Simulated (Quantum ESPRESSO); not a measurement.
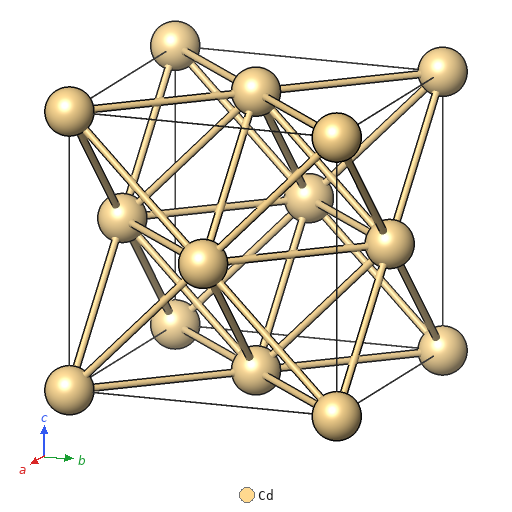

System: Cd, space group Fm-3m (No. 225). The picture shows the conventional cell.

Input of the run:
```
&CONTROL
  calculation = 'scf'
  prefix = 'pwscf'
  outdir = './tmp'
  pseudo_dir = './pseudo'
  tprnfor = .true.
  tstress = .true.
  disk_io = 'nowf'
/
&SYSTEM
  ibrav = 0
  nat = 1
  ntyp = 1
  ecutwfc = 60
  ecutrho = 480
  nbnd = 12
  occupations = 'smearing'
  smearing = 'fd'
  degauss = 0.00367493
/
&ELECTRONS
  conv_thr = 2d-10
  electron_maxstep = 120
  mixing_beta = 0.5
/
ATOMIC_SPECIES
Cd   112.4140 Cd.pbe-dn-rrkjus_psl.0.3.1.UPF
CELL_PARAMETERS angstrom
   0.0000000000    2.2181497500    2.2181497500
   2.2181497500    0.0000000000    2.2181497500
   2.2181497500    2.2181497500    0.0000000000
ATOMIC_POSITIONS crystal
Cd     0.0000000000    0.0000000000    0.0000000000
K_POINTS automatic
10 10 10 0 0 0
```

Launched with:
```bash
OMP_NUM_THREADS=1 pw.x -in pw.in > pw.out
```

Calculation (Quantum ESPRESSO 7.5): plane-wave DFT, no spin polarisation; energies at scaled volumes of the given cell, shape and fractions fixed, counted from the fit's minimum, third-order Birch-Murnaghan fit. Level: PBE.

```
       setting                    value
        k mesh                 10×10×10
   occupations              Fermi–Dirac
smearing width                  0.05 eV
    potentials  SSSP 1.3 efficiency PBE
   wave cutoff                 816.3 eV
density cutoff                  6531 eV
```

Describe the result: the energy and pressure against volume. The volume takes the values 20.52, 20.95, 21.39, 21.83, 22.26, 22.70, 23.14 Å³/atom.

A third-order Birch–Murnaghan fit gives V0 = 22.85 Å³/atom, B0 = 44.1 GPa and B′ = 4.8. The energy is 40.46 meV/atom at volume 20.52 Å³/atom and 0.47 meV/atom at 23.14 Å³/atom; the lowest computed point is at volume 22.70 Å³/atom (0.15 meV/atom), in a single well. The pressure falls from 6.04 GPa at volume 20.52 Å³/atom to −0.63 GPa at 23.14 Å³/atom, and changes sign near 22.79 Å³/atom.

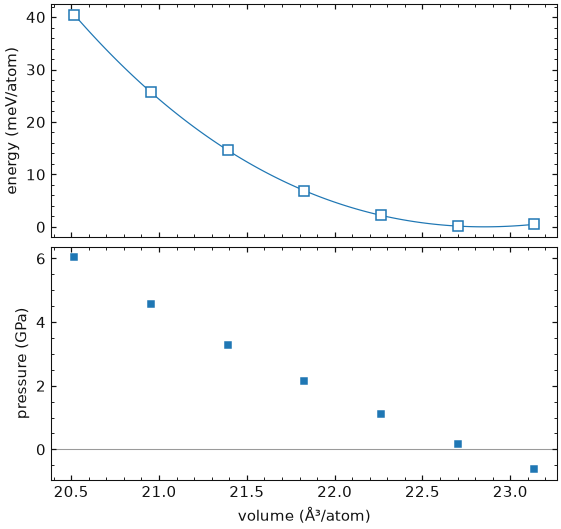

A run of the PBE equation of state behind this took 64 s of wall time on one thread of AMD EPYC 9R45 (Zen 5). The host was shared with other jobs.
